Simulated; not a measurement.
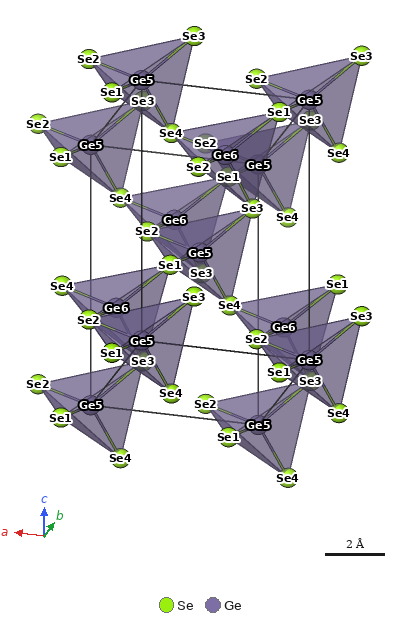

Figure 1. The structure as given in the input (polyhedral view of the cell 2 times as large as that of the calculation, set on its symmetry axes, seen at an oblique angle; polyhedra are completed across the faces of the cell; atoms are numbered from 1 in the order of the input).

**Two runs on GeSe2**

System: GeSe2 (I-42d, 6 atoms in the cell).
Method of the first run: Kohn-Sham DFT of a periodic cell, LDA, built-in PAW, no spin polarisation.

The structure derives from a Materials Project entry. Text and figures count atoms from 1; the logs count them from 0 in places.

## The input, the first run
```yaml
crystal:
  lattice:
    - [-2.9683150457, 2.9683150457, 4.7856540259]
    - [2.9683150457, -2.9683150457, 4.7856540259]
    - [2.9683150457, 2.9683150457, -4.7856540259]
  atoms:
    - { symbol: Se, position: [0.11295678, 0.125, 0.48795678] }
    - { symbol: Se, position: [0.875, 0.36295678, 0.98795678] }
    - { symbol: Se, position: [0.375, 0.88704322, 0.01204322] }
    - { symbol: Se, position: [0.63704322, 0.625, 0.51204322] }
    - { symbol: Ge, position: [0.0, 0.0, 0.0] }
    - { symbol: Ge, position: [0.75, 0.25, 0.5] }
hamiltonian:
  xc: lda
  pseudopotentials: { kind: paw }
kpoints:
  mp_grid: { grid: [6, 6, 6] }
scf:
  occupations: { method: fermi_dirac, width: 0.05 }
output:
  forces: true
  stress: true
  eigenvalues: true
relax:
  f_tol: 0.01
  max_steps: 40
  cell: { stress_tol: 0.05 }
```

Command:
```bash
dft run input.yaml --threads 2 --pin off --max-ram 5632MiB --backend cpu --events-out ev --progress --plain --runs-dir out
```

Hardware: 2 threads of Intel Xeon @ 2.70GHz, 189 GiB of memory available, shared host.

## Output, shortened to warnings, some set-up lines, iterations and results (the first run)
```
Basis set: ecut = 420 eV, 3283 PW (Γ)
Symmetry: 8 space group operations
k-points: 30 of 216 (time reversal used)
Initial density: superposition of atomic densities (neutral atoms: chi_scale 0, normalization atom), corrected by the library's trained network
[...]
SCF iter   1: F=—  HF=-29965.566917 eV  |F-HF|=—  |Δ(HF+E_count)|=         —  Δρ=4.82e-3  dr2=3.04e-2  ethr=1.77e-3  ⟨swp⟩=6.1  Hψ=6161  notcnv=0  defer=1
SCF iter   2: F=—  HF=-29965.557768 eV  |F-HF|=—  |Δ(HF+E_count)|=   9.15e-3  Δρ=2.64e-3  dr2=6.00e-3  ethr=3.30e-5  ⟨swp⟩=2.0  Hψ=2203  notcnv=0  defer=82
SCF iter   3: F=—  HF=-29965.557073 eV  |F-HF|=—  |Δ(HF+E_count)|=   6.95e-4  Δρ=6.09e-4  dr2=5.64e-4  ethr=6.53e-6  ⟨swp⟩=2.1  Hψ=2218  notcnv=0  defer=82
SCF iter   4: F=—  HF=-29965.556916 eV  |F-HF|=—  |Δ(HF+E_count)|=   1.57e-4  Δρ=2.16e-4  dr2=9.63e-5  ethr=6.13e-7  ⟨swp⟩=2.9  Hψ=3312  notcnv=0  defer=82
SCF iter   5: F=—  HF=-29965.556963 eV  |F-HF|=—  |Δ(HF+E_count)|=   4.69e-5  Δρ=5.88e-5  dr2=9.08e-6  ethr=1.05e-7  ⟨swp⟩=2.0  Hψ=2368  notcnv=0  defer=82
[... 59 lines ...]
SCF iter   4: F=—  HF=-29965.655238 eV  |F-HF|=—  |Δ(HF+E_count)|=   6.47e-6  Δρ=3.58e-6  dr2=9.89e-9  ethr=2.32e-10  ⟨swp⟩=2.2  Hψ=2107  notcnv=0
SCF iter   5: F=—  HF=-29965.655238 eV  |F-HF|=—  |Δ(HF+E_count)|=   5.44e-9  Δρ=2.14e-6  dr2=1.08e-9  ethr=1.08e-11  ⟨swp⟩=2.0  Hψ=3046  notcnv=0
SCF iter   6: F=-29965.655238 eV  HF=-29965.655238 eV  |F-HF|=2.18e-11  |Δ(HF+E_count)|=   6.51e-9  Δρ=2.05e-7  dr2=2.47e-11  ethr=1.00e-12  ⟨swp⟩=2.3  Hψ=6727  notcnv=0
SCF 9 converged in 6 iterations: F = -29965.655238 eV  dr2 = 2.47e-11
relax step   9: F+E_penalty+E_count = -29965.65523787 eV  Δ(F+E_penalty+E_count) = +2.967e-3 eV  max|allowed force component| = 4.364e-4 eV/Å  Δτ_max = 0.0000 Å  P = -0.003 …
basis re-selected at this cell: Δ(F+E_penalty+E_count) = +2.967e-3 eV, ΔP = -0.003 GPa vs the last step (what re-selecting the basis moved, of the pressure what is left beyond the Pulay correction that the steps carried, after the strain that the cell walked since its last selection, with what the …
SCF converged after 6 iterations
Free energy (F): -29965.655238 eV
Harris-Foulkes:  -29965.655238 eV  (|F-HF|=2.18e-11)
Internal energy: -29965.655237 eV  (E = F + TS)
E sigma→0 (E₀):  -29965.655238 eV
Entropy (-TS):   -0.000001 eV (-0.000 meV/atom)
Fermi energy:    7.430326 eV
--- Per-component energies (eV) ---
  E_band       = -1951.934911
  E_kinetic    = 699.205133
  E_local      = -15383.922489  (includes V_loc(G=0)·N_el)
  E_nonlocal   = -1510.107017
  E_hartree    = 7274.926298
  E_xc         = -564.028704
  E_vxc        = -523.265285  (∫ρ·V_xc dr)
  E_paw        = -11192.605998  (= ΣΔE_a)
  E_vpaw       = 216.303464  (= ΣTr[D̂ρ^β])
  E_aug_tail   = -0.001873  (compensation charges beyond the density's cutoff)
  E_ewald      = -9301.806689
  E_core_change = 12.686102  (= ΣΔE_core)
  E_smearing   = -0.000001  (= −TS)
  E_closure    = -0.000000  (closes the sum)
  Σ components = -29965.655238   (vs F -29965.655238, Δ=0.00e0)
--- Forces (eV/Å), atoms counted from 1 ---
  atom   1  Se     0.00000000     0.00043642     0.00000000
  atom   2  Se     0.00043642     0.00000000     0.00000000
  atom   3  Se    -0.00043642     0.00000000     0.00000000
  atom   4  Se     0.00000000    -0.00043642     0.00000000
  atom   5  Ge     0.00000000     0.00000000    -0.00000000
  atom   6  Ge     0.00000000    -0.00000000    -0.00000000
  max |Σ_I F_I| component: 3.30e-17 eV/Å
--- Stress (GPa, compression-positive) ---
       -0.005095       0.000000       0.000000
        0.000000      -0.005095      -0.000000
        0.000000      -0.000000       0.001865
  P = ⅓ Tr σ = -0.0028 GPa (-0.028 kbar)
--- Relaxed structure (8 steps of the walk, 8 accepted, 1 SCFs on fresh bases) ---
  F+E_penalty+E_count = -29965.65523787 eV   max|allowed force component| = 4.364e-4 eV/Å   (the final SCF, on the basis selected at the relaxed cell)
  cell:  # Å, volume = 150.8268 Å³
    - [-2.766438454657855, 2.766438454657855, 4.926932111286672]
    - [2.766438454657855, -2.766438454657855, 4.926932111286672]
[...]
```

The second run used a changed input.

## The two runs side by side

| quantity | the first run | the second run |
| --- | --- | --- |
| outcome | converged | converged |
| free energy per atom (eV) | −4994.2759 | −5077.9718 |
| gap on the mesh (eV) | 1.03 | 1.63 |
| pressure (GPa) | 0.00 | 0.00 |
| volume per atom (Å³) | 25.14 | 29.52 |
| largest force (eV/Å) | 0.000 | 0.004 |
| SCF iterations | 51 | 26 |
| irreducible k-points | 30 | 30 |
| wall time (shared host) | 2.1 min | 62 s |

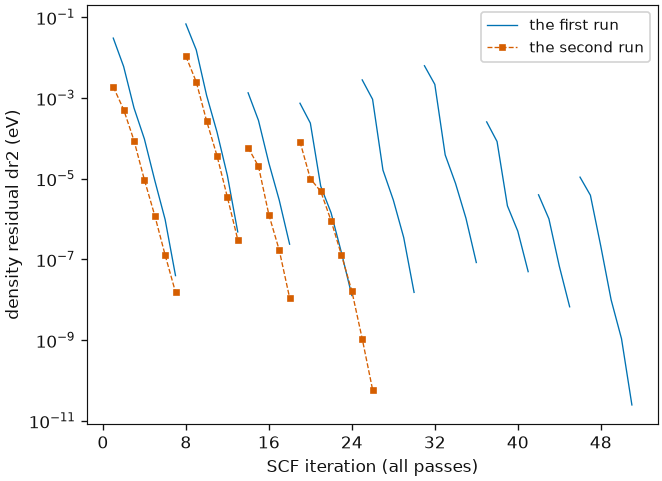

Figure 2. Convergence of the two runs: density residual dr2 against the SCF iteration. A break in a curve parts two SCF passes. The first run takes 51 iterations in all, and the second run takes 26.

Which change of the input explains these differences?

The change (lines with − go, lines with + come):
```diff
-  xc: lda
+  xc: pbe
```

The total energies belong to different methods, so their difference says nothing on which is more stable or more accurate. The gap on the mesh goes from 1.03 to 1.63 eV. The volume per atom goes from 25.14 to 29.52 Å³. The functional changes from LDA to PBE. The SCF takes 26 iterations over all geometry steps against 51. On the same kind of shared host the second run took about 0.5 times as long.

## Output, shortened to warnings, some set-up lines, iterations and results (the second run)
```
Basis set: ecut = 420 eV, 3283 PW (Γ), exchange–correlation on 90×90×90 points (8 copies of the dense FFT grid, shifted against one another)
Symmetry: 8 space group operations
k-points: 30 of 216 (time reversal used)
Initial density: superposition of atomic densities (neutral atoms: chi_scale 0, normalization atom), corrected by the library's trained network
[...]
SCF iter   1: F=—  HF=-30467.788204 eV  |F-HF|=—  |Δ(HF+E_count)|=         —  Δρ=1.10e-3  dr2=1.89e-3  ethr=1.77e-3  ⟨swp⟩=6.1  Hψ=6192  notcnv=0  defer=2
SCF iter   2: F=—  HF=-30467.787414 eV  |F-HF|=—  |Δ(HF+E_count)|=   7.90e-4  Δρ=6.90e-4  dr2=5.15e-4  ethr=2.06e-6  ⟨swp⟩=2.0  Hψ=2743  notcnv=0  defer=45
SCF iter   3: F=—  HF=-30467.787597 eV  |F-HF|=—  |Δ(HF+E_count)|=   1.83e-4  Δρ=2.71e-4  dr2=8.78e-5  ethr=5.59e-7  ⟨swp⟩=2.0  Hψ=2368  notcnv=0  defer=45
SCF iter   4: F=—  HF=-30467.787773 eV  |F-HF|=—  |Δ(HF+E_count)|=   1.76e-4  Δρ=8.47e-5  dr2=9.35e-6  ethr=9.55e-8  ⟨swp⟩=2.0  Hψ=2068  notcnv=0  defer=45
SCF iter   5: F=—  HF=-30467.787787 eV  |F-HF|=—  |Δ(HF+E_count)|=   1.43e-5  Δρ=3.09e-5  dr2=1.22e-6  ethr=1.02e-8  ⟨swp⟩=2.0  Hψ=2368  notcnv=0  defer=45
[... 24 lines ...]
SCF iter   6: F=—  HF=-30467.830907 eV  |F-HF|=—  |Δ(HF+E_count)|=   4.22e-7  Δρ=2.49e-6  dr2=1.64e-8  ethr=1.39e-10  ⟨swp⟩=2.0  Hψ=2460  notcnv=0
SCF iter   7: F=—  HF=-30467.830907 eV  |F-HF|=—  |Δ(HF+E_count)|=   6.62e-9  Δρ=6.43e-7  dr2=1.08e-9  ethr=1.78e-11  ⟨swp⟩=2.0  Hψ=2460  notcnv=0
SCF iter   8: F=-30467.830907 eV  HF=-30467.830907 eV  |F-HF|=7.28e-12  |Δ(HF+E_count)|=   3.46e-9  Δρ=1.37e-7  dr2=5.95e-11  ethr=1.00e-12  ⟨swp⟩=3.1  Hψ=6710  notcnv=0
SCF 4 converged in 8 iterations: F = -30467.830907 eV  dr2 = 5.95e-11
relax step   4: F+E_penalty+E_count = -30467.83090723 eV  Δ(F+E_penalty+E_count) = -8.206e-4 eV  max|allowed force component| = 3.731e-3 eV/Å  Δτ_max = 0.0000 Å  P = +0.003 …
basis re-selected at this cell: Δ(F+E_penalty+E_count) = -8.206e-4 eV, ΔP = +0.001 GPa vs the last step (what re-selecting the basis moved, of the pressure what is left beyond the Pulay correction that the steps carried, after the strain that the cell walked since its last selection, with what the …
SCF converged after 8 iterations
Free energy (F): -30467.830907 eV
Harris-Foulkes:  -30467.830907 eV  (|F-HF|=7.28e-12)
Internal energy: -30467.830907 eV  (E = F + TS)
E sigma→0 (E₀):  -30467.830907 eV
Fermi energy:    5.753924 eV
--- Per-component energies (eV) ---
  E_band       = -2084.900508
  E_kinetic    = 691.039113
  E_local      = -16721.926270  (includes V_loc(G=0)·N_el)
  E_nonlocal   = -1543.208090
  E_hartree    = 7880.072877
  E_xc         = -564.677404
  E_vxc        = -517.339772  (∫ρ·V_xc dr)
  E_paw        = -11687.060727  (= ΣΔE_a)
  E_vpaw       = 246.391191  (= ΣTr[D̂ρ^β])
  E_aug_tail   = -0.001684  (compensation charges beyond the density's cutoff)
  E_ewald      = -8522.068723
  E_smearing   = -0.000000  (= −TS)
  E_closure    = -0.000000  (closes the sum)
  Σ components = -30467.830907   (vs F -30467.830907, Δ=0.00e0)
--- Forces (eV/Å), atoms counted from 1 ---
  atom   1  Se     0.00000000    -0.00373148     0.00000000
  atom   2  Se    -0.00373148     0.00000000    -0.00000000
  atom   3  Se     0.00373148     0.00000000    -0.00000000
  atom   4  Se     0.00000000     0.00373148    -0.00000000
  atom   5  Ge    -0.00000000     0.00000000    -0.00000000
  atom   6  Ge     0.00000000     0.00000000    -0.00000000
  max |Σ_I F_I| component: 9.58e-17 eV/Å
--- Stress (GPa, compression-positive) ---
        0.026757      -0.000000      -0.000000
       -0.000000       0.026757       0.000000
       -0.000000       0.000000      -0.043205
  P = ⅓ Tr σ = 0.0034 GPa (0.034 kbar)
--- Relaxed structure (3 steps of the walk, 3 accepted, 1 SCFs on fresh bases) ---
  F+E_penalty+E_count = -30467.83090723 eV   max|allowed force component| = 3.731e-3 eV/Å   (the final SCF, on the basis selected at the relaxed cell)
  cell:  # Å, volume = 177.1271 Å³
    - [-3.021192610233193, 3.021192610233193, 4.851413221689959]
    - [3.021192610233193, -3.021192610233193, 4.851413221689959]
    - [3.021192610233193, 3.021192610233193, -4.851413221689959]
  atoms:
[...]
```
